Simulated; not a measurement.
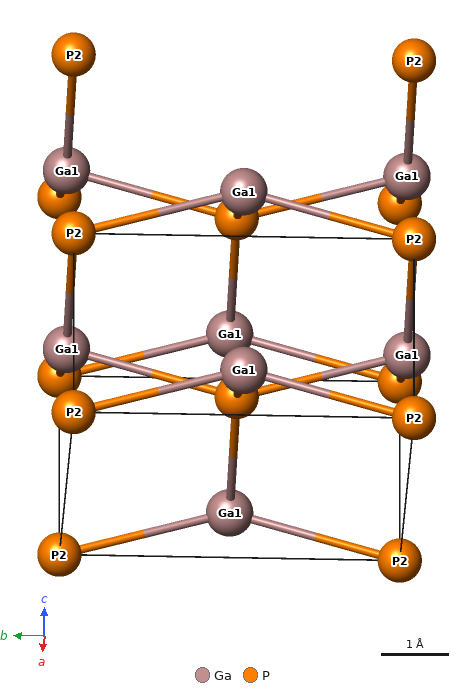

The starting point is a symmetric starting cell of GaP (made from another compound by putting P in place of Sb). Style: ball-and-stick. Shown: the conventional cell (2 times the calculation's cell), repeated 1 × 1 × 2 with one cell outlined, from a free direction. Lengths and directions refer to the drawn axes.

Computed with DFT PBEsol, scalar-relativistic, plane waves, PAW. Set-up: plane-wave cutoff 420 eV; k-point mesh 16 × 16 × 16; occupations gaussian; smearing width 0.1 eV; no spin polarisation.

Change: The cell is strained by −0.3 % along c and +2.7 % across it (volume +5.1 %), the atoms keeping their fractional coordinates. No relaxation follows. The starting cell wasn't computed here and needn't be at equilibrium, so pressure and forces aren't due to the change alone.

Input
```yaml
crystal:
  lattice:
    - [-2.6188890617, 2.6188890617, 1.4687673507]
    - [2.6188890617, -2.6188890617, 1.4687673507]
    - [2.6188890617, 2.6188890617, -1.4687673507]
  atoms:
    - { symbol: Ga, position: [0.25, 0.75, 0.5] }
    - { symbol: P, position: [0.0, 0.0, 0.0] }
basis:
  ecutwfc: 420
kpoints:
  mp_grid: { grid: [16, 16, 16] }
hamiltonian:
  xc: pbesol
scf:
  occupations: { method: gaussian, width: 0.1 }
output:
  forces: true
  stress: true
  eigenvalues: true
  write_density: true
  write_potential: true
  elf: true
  volumetric_format: npy
```

Command:
```bash
dft run input.yaml --threads 1 --pin off --max-ram 1331MiB --backend cpu --events-out ev --progress --plain --runs-dir out
```

> What is the effect?

Some distances before and after: Ga–P 2.655 → 2.720 Å. The space group stays I-4m2 (No. 119). The pressure is −12.7 GPa (not all of it need come from the change, since the unchanged cell can be under pressure at this level too). The principal stresses (compression positive) are −11.3 GPa along c and −13.4 GPa across it. All forces vanish by symmetry.

The changed structure in the same view:

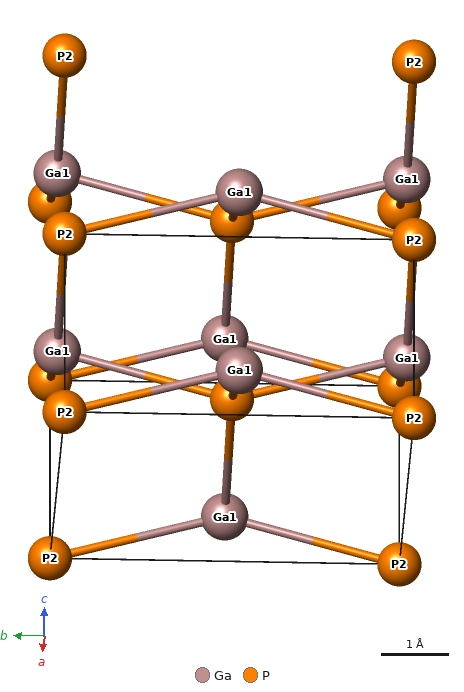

The PBEsol single point behind this (2 atoms in its input) needed 42 s of wall time on one thread (processor not recorded). The program was a development build.
